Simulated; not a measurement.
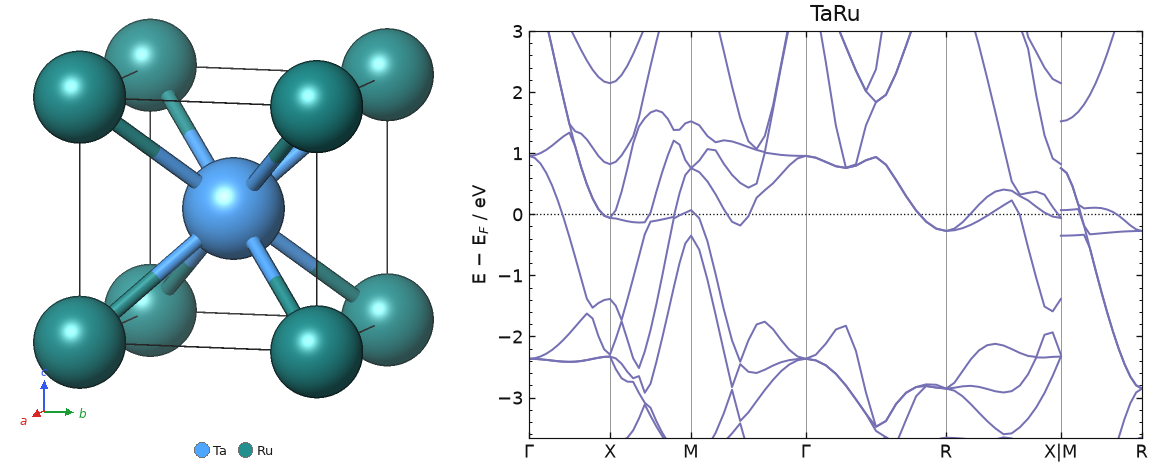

Band structure, beside the structure. Energies are counted from the Fermi level.

Calculation on CsCl-type TaRu, space group Pm-3m (No. 221), 2 atoms in the cell; cubic a = 3.187 Å.

Level of theory: BLYP, built-in PAW, no spin polarisation, no spin-orbit coupling, 8×8×8 k mesh, 420 eV cutoff, Fermi-Dirac smearing of 0.05 eV.

Is there a gap at the Fermi level?

Answer. A metal: bands cross the Fermi level along this path.

Spin-orbit coupling is left out, which matters for Ta. The PAW data sets were made with another functional. With so many states at the Fermi level a magnetic or distorted state may lie lower. The k mesh is thin for a metal, so its Fermi level is uncertain. The cell is at 6 GPa in this functional. Bands are joined in order of energy, so crossings between the computed points show as kinks or gaps.

Cost: the BLYP band structure behind this (2 atoms in its input) took 1.7 s on 2 threads of Arm Neoverse V1, with a peak memory of 0.3 GiB. The host was shared with other jobs. The program was a development build.
